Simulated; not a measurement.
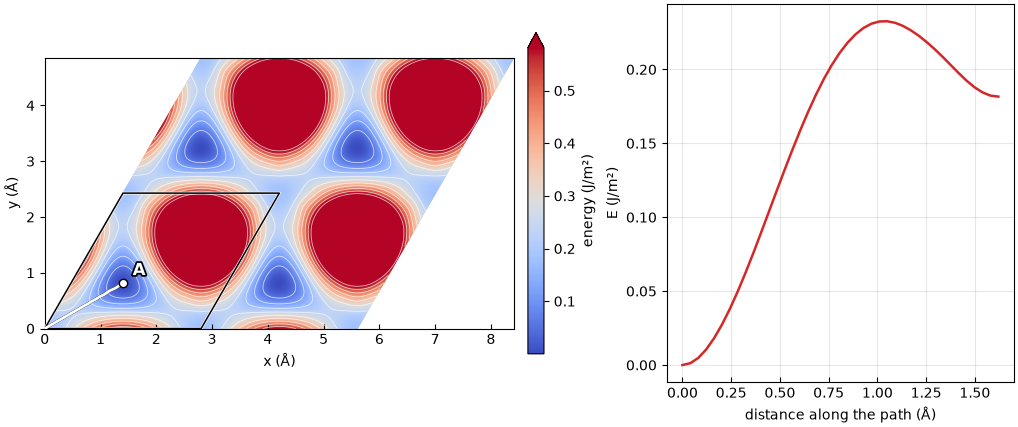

Al (P6_3/mmc, No. 194; 6 atoms in the cell). 
- Gamma surface: rigid slide across a plane, one fault a cell; the plane is (0 0 1) of the conventional cell.
- Places are given modulo a cell vector. The map is drawn in real space over the plane of the slide.
- Nothing is relaxed (rigid halves, spacing across the cut fixed).
- Grid: 9 × 9 points; 19 points were computed and 62 follow by symmetry.
- All energies are given in J/m² relative to the lowest grid point.
- Computed with DFT PBE+D3(BJ), scalar-relativistic, plane waves, PAW. Settings: cutoff 420 eV, k-mesh 18×18×3 in the order of the run's cell vectors, gaussian smearing 0.15 eV, no spin polarisation.

The picture shows a smooth colour map with a few white contour lines, a line along the lowest path, the outline of one cell of the 2 × 2 shown, one colour for all values above the top of the scale, the energy along the path at the right, the start A. Between grid points the surface is interpolated.

Q: Describe the path and its barrier.

A: The easiest path leads from the well at (3/9, 3/9) of the cell vectors to the well at (0/9, 0/9) of the cell vectors, about 0.18 J/m² higher. Its highest point lies about 0.23 J/m² above the bottom of the first well on the interpolated surface, at (1/9, 1/9) of the cell vectors. Seen from the upper well the barrier is about 0.051 J/m². This is the barrier on the constrained surface; relaxing the other coordinates would change it.

PAW datasets: the set soft_1.

The run behind this (6 atoms in its input) took 13 min (wall time) on 2 threads of Arm Neoverse N1. Launch command: `dft run input.yaml --threads 2 --pin off --max-ram 4096MiB --backend cpu --events-out ev --progress --plain --runs-dir out`. The host was shared, so the time is rough. The program was a development build.
